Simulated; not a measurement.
**Molecular dynamics of SiI3 (part 4 of 4)**

SiI3 (16 atoms in the cell); DFT PBE+D3(BJ), scalar-relativistic, plane waves, PAW, no spin polarisation; cutoff 420 eV, 2×1×1 k-mesh, Fermi–Dirac smearing of 0.1551 eV. The structure derives from an entry of the Crystallography Open Database. Some settings of this run were made unusual or wrong on purpose.

Geometry of the input (Å; fractional positions):
```
-3.6419  -6.3079  0.0000
-3.6419  2.1026  7.5495
-7.2837  4.2052  -7.5495
Si 0.5000  0.3950  0.5525
Si -0.0000  0.8950  0.0525
Si 0.5000  0.6050  0.4475
Si -0.0000  0.1050  0.9475
I  0.6767  0.8255  0.0828
I  0.1767  0.3255  0.5828
I  0.1661  0.6683  0.9256
I  0.6661  0.1683  0.4256
I  0.6572  0.4915  0.7489
I  0.1572  0.9915  0.2489
I  0.3233  0.1745  0.9172
I  0.8233  0.6745  0.4172
I  0.8339  0.3317  0.0744
I  0.3339  0.8317  0.5744
I  0.3428  0.5084  0.2511
I  0.8428  0.0085  0.7511
```

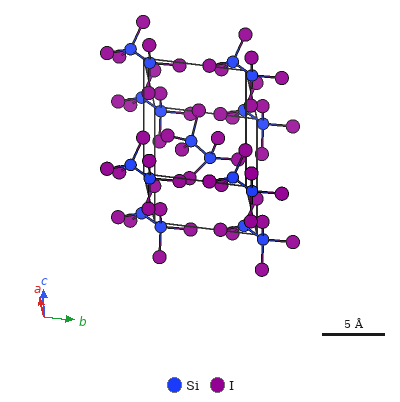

Fig. 1: The geometry at step 30 of the log (ball-and-stick view of the cell of the calculation, seen at an oblique angle).

**Trajectory as extended XYZ, continued**
```
16
Lattice="-3.6419 -6.3079 0.0000 -3.6419 2.1026 7.5495 -7.2837 4.2052 -7.5495" Properties=species:S:1:pos:R:3:forces:R:3 step=29 time_fs=348.0 energy=-92704.95173 temperature=2246.6 pressure_GPa=0.94
Si   -7.2816    0.3211   -1.2210   -0.9083   0.1284   1.1073
Si   -3.7369    2.3901    5.9426    3.7405  -1.0673   1.2286
Si   -7.0126    0.1024    1.3093   -0.7718  -0.6882  -1.4336
Si   -7.2235    3.8196   -6.6125   -1.6401   1.5226  -0.9576
I    -6.0358   -2.2102    4.5428   -0.4788  -0.5617   0.9694
I    -5.8996    1.9874   -2.2405    0.5143   0.3936  -0.1529
I    -9.8406    4.2986   -2.0685   -0.5719   1.0557   0.0261
I    -6.8139   -1.8761   -2.0621    0.5684  -0.4890  -0.2499
I    -9.5406    0.7911   -2.1574    0.0382  -0.2022   0.3627
I    -5.9532    2.5244    5.5295   -2.3610   0.1947  -0.2930
I    -8.7886    1.7989   -6.4511    0.6934   0.4374   0.1768
I    -8.8713   -1.5519    1.7451    0.4776  -0.0313  -0.1153
I    -4.5580   -4.6358    2.3074   -0.2750  -0.9152  -0.8218
I    -7.9171    1.9683    2.6243    0.1558   0.0654  -0.3855
I    -4.7571   -1.0062    1.2248   -0.3817   0.7672   0.4196
I    -8.7873   -2.2713   -5.4873    1.2004  -0.6101   0.1192
16
Lattice="-3.6419 -6.3079 0.0000 -3.6419 2.1026 7.5495 -7.2837 4.2052 -7.5495" Properties=species:S:1:pos:R:3:forces:R:3 step=30 time_fs=360.0 energy=-92704.94054 temperature=2269.5 pressure_GPa=0.63
Si   -7.1625    0.3690   -1.1567   -2.7144  -1.6650   0.2507
Si   -3.5925    2.3745    5.9694    0.5466  -0.5704   0.5281
Si   -6.9356    0.1886    1.2049   -1.3815  -1.5261  -0.1791
Si   -7.2956    3.8420   -6.6763   -0.2353   1.9588  -0.1659
I    -5.9621   -2.2258    4.5728   -0.4239  -0.3850   0.8728
I    -5.9461    1.9276   -2.2597    1.7338   1.9849  -1.0886
I    -9.8205    4.3557   -2.1272   -0.3696   0.6098   0.0551
I    -6.7380   -1.8418   -2.1642    0.3346   0.0748   0.1744
I    -9.5461    0.7971   -2.2209    0.7099  -0.2880   0.7889
I    -5.9999    2.6053    5.5516    0.3238   0.0363   0.2050
I    -8.7471    1.8353   -6.5472    0.4360   0.0953   0.2348
I    -8.8951   -1.5961    1.7804    1.0565   0.4950  -0.4572
I    -4.5896   -4.6247    2.3110   -0.3284  -0.9683  -0.9945
I    -7.8971    1.9082    2.6209    0.1529   0.2716  -0.3827
I    -4.7571   -0.9926    1.1458   -0.1681   0.6795   0.4593
I    -8.7842   -2.1693   -5.4918    0.3271  -0.8033  -0.3011
```

Timing: the PBE+D3(BJ) dynamics run behind this (16 atoms in its input) took 78 s of wall time on 4 threads (processor not recorded). The command was `dft run input.yaml --threads 4 --pin off --max-ram 5120MiB --backend cpu --events-out ev --progress --plain --runs-dir out`. The program was a development build.
